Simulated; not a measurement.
LaS. A set of calculations on one system.

Space group Fm-3m.

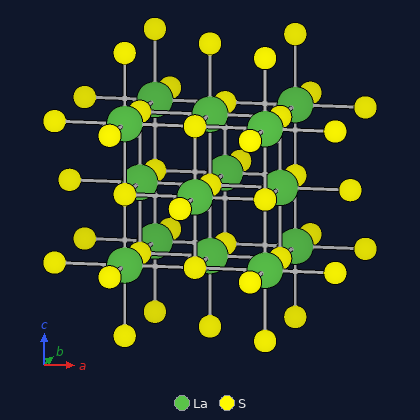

The conventional cell.

Input

```
crystal:
  lattice:
    - [0.0, 2.927, 2.927]
    - [2.927, 0.0, 2.927]
    - [2.927, 2.927, 0.0]
  atoms:
    - { symbol: La, position: [0.0, 0.0, 0.0] }
    - { symbol: S, position: [0.5, 0.5, 0.5] }
basis:
  ecutwfc: 420
  fft_grid_basis: typed
kpoints:
  mp_grid: { grid: [8, 8, 8] }
hamiltonian:
  xc: pbe
  pseudopotentials: { kind: paw }
scf:
  occupations: { method: gaussian, width: 0.05 }
output:
  forces: true
  stress: true
  eigenvalues: true
  bader: true
  write_density: true
  volumetric_format: npy
  elf: true
```

Run with:

```sh
dft run input.yaml --threads 1 --pin off --max-ram 2560MiB --backend cpu --events-out ev --progress --plain --runs-dir out
```

The picture shows the conventional cell (a = 5.85 Å, b = 5.85 Å, c = 5.85 Å, α = 90.00°, β = 90.00°, γ = 90.00°).

Level of theory: DFT PBE, scalar-relativistic, plane waves, PAW.

Core electrons are frozen (PAW), so the maps are meaningful between the atoms, not at the nuclei.

### 1. Bonding charge

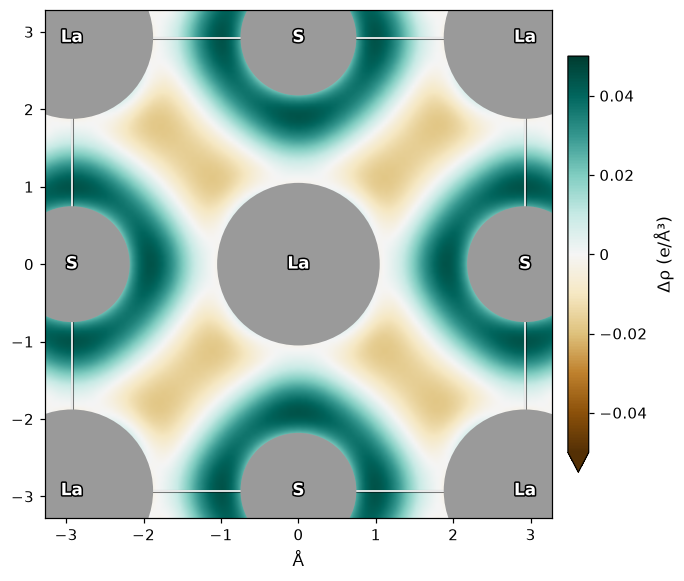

Bonding charge density, ρ(crystal) − Σ ρ(neutral atoms): a map on the (100) plane of the conventional cell, with grey discs over the atomic cores. Cores are masked to 1.0 Å (La) and 0.7 Å (S).

Q: What does the deformation density say about the bonding?

A: La–S (2.93 Å): Δρ is +0.017 e/Å³ at the midpoint, so little or no bond charge builds up halfway.
- Over the whole cell, outside the masked cores, the largest gain, 0.04 e/Å³, lies 1.1 Å from a sulfur nucleus, and the largest loss, 0.019 e/Å³, lies 1.7 Å from a lanthanum nucleus and 2.3 Å from a sulfur one.
- The rearranged charge, half the integral of |Δρ|, is about 0.19 e an atom.
- Bader charges: La +1.50 and S −1.50 e.

### 2. States by energy

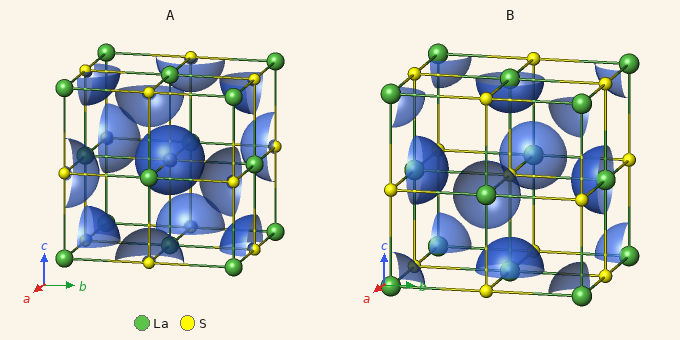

LaS: densities of the states in two energy windows, as isosurfaces (each at a level of its own) in the conventional cell.

Q: The windows, about the Fermi level, are −17.9 to −16.6 eV and −5.8 to −3.3 eV. Which panel shows which?

A: Panel A: −5.8 to −3.3 eV, a separate group of bands, mainly S 3p (70 %) and La 5d (20 %).
Panel B: −17.9 to −16.6 eV, a separate group of bands (semicore or deep states), mainly La 5p (90 %).
The characters are Löwdin shares on a minimal set of atomic orbitals.

### 3. Change of volume

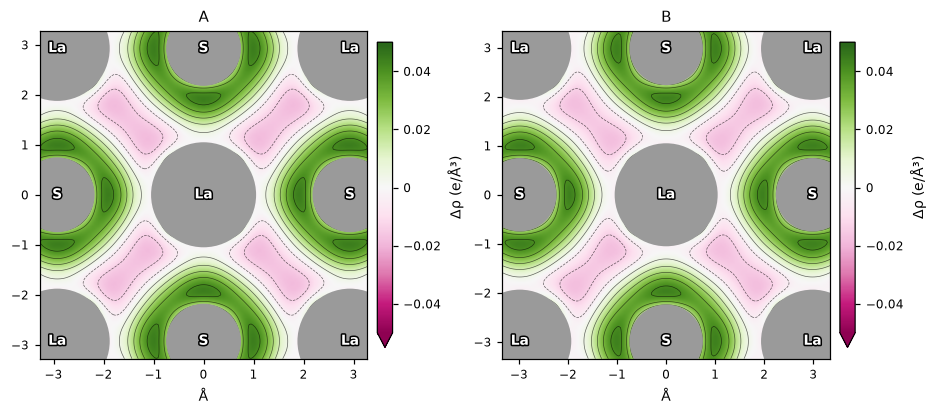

LaS: deformation density on the (100) plane of the conventional cell at two volumes, with the same fractional coordinates and one colour scale. Grey discs cover the cores. Panel B has 106 % of the volume of panel A.

Q: What changes between the database cell and the scaled one?

A: From A to B, La–S goes from 2.93 to 2.98 Å, and Δρ at its midpoint from +0.017 to +0.016 e/Å³. The pressure is 1.2 GPa in A and −3.1 GPa in B. Bader charges in A: La +1.50 and S −1.50 e; in B: La +1.52 and S −1.52 e. The rearranged charge is 0.19 e an atom in A and 0.19 e in B.

### 4. Moving an atom

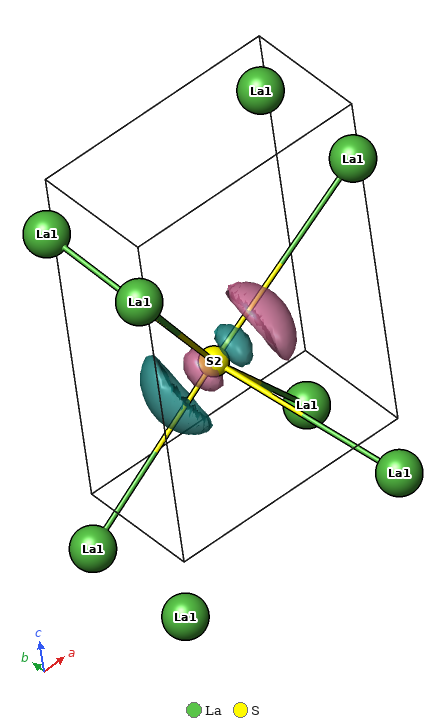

LaS: one atom of the 2-atom cell (and its periodic copies) was moved a little. Density after less density before, teal at +0.2 and pink at −0.2 e/Å³, seen slightly off an axis; cell a = 4.14 Å, b = 4.14 Å, c = 4.14 Å, α = 60.00°, β = 60.00°, γ = 60.00°. The lobes lie largely inside the PAW sphere, where the density is a smoothed one.

Q: Find the displaced atom and its direction.

A: S2 moved towards the teal lobe, down and to the left in the picture. In the run the shift was 0.15 Å roughly along [−2 2 −1] in the axes of the cell drawn.

Q: What restoring force does the calculation give for this move?

A: The force on it changes by 0.98 eV/Å along the move, against it: a stiffness of about 6.5 eV/Å² for this sublattice shift.

### 5. Putting it together

Charge passes from La (Pauling electronegativity 1.10) to S (2.58), the direction that the scale predicts; the Bader charges fall short of whole formal charges, as they usually do. The two pressures give a mean stiffness −ΔP/Δln V of about 75 GPa over this range, with the atoms held at their fractional positions.

Run times: 14 s (base cell), 2.7 s (state densities), 13 s (scaled cell) and 40 s (moved atom), on 1 thread of Arm Neoverse N1, with other jobs on the host.
